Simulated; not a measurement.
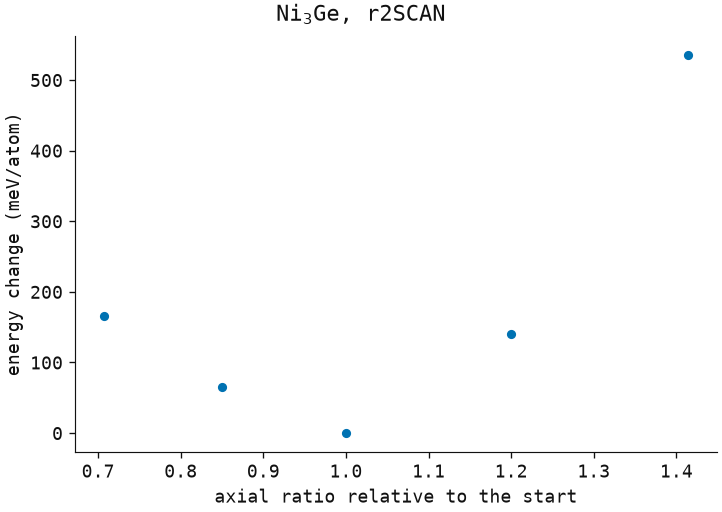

The picture above shows the energy change against relative axial ratio for Ni₃Ge, space group Pm-3m (No. 221).

Cell as given: a = 3.533 Å, b = 3.533 Å, c = 3.533 Å, α = 90.00°, β = 90.00°, γ = 90.00°; 4 atoms.

Calculation: deformation of a crystal at fixed volume, lengths along the axis scaled against those across it, fractional coordinates fixed, by plane-wave density functional theory with PAW datasets, free energies less that of the undisturbed cell; scalar-relativistic. Level: r2SCAN, no spin polarisation.

```json
{"setting": "wave cutoff", "value": "500 eV"}
{"setting": "k mesh", "value": "16×16×16"}
{"setting": "occupations", "value": "Gaussian"}
{"setting": "smearing width", "value": "0.15 eV"}
{"setting": "k shift", "value": "(0, 0, 0) (mesh steps)"}
{"setting": "start", "value": "relaxed"}
{"setting": "path", "value": "tetragonal"}
{"setting": "axis direction", "value": "(0, 0, 1) (Cartesian unit vector)"}
```

Give the values behind the plot as a table.

```csv
axial ratio relative to the start,energy change (meV/atom)
0.707,166
0.850,66
1.000,0
1.200,140
1.414,535
```

Limits of the calculation: no spin polarisation, a magnetic state may lie lower.

Run times: 5 of the runs behind this (r2SCAN single point; inputs of 4 atoms) needed 72 s to 3.5 min of wall time each (median 3 min), on one thread of Intel Xeon at 2.5 GHz (Skylake/Cascade Lake). Launch command: `dft run input.yaml --threads 1 --pin off --max-ram 2560MiB --backend cpu --events-out ev --progress --plain --runs-dir out`. The hosts were shared, and the program was a development build.
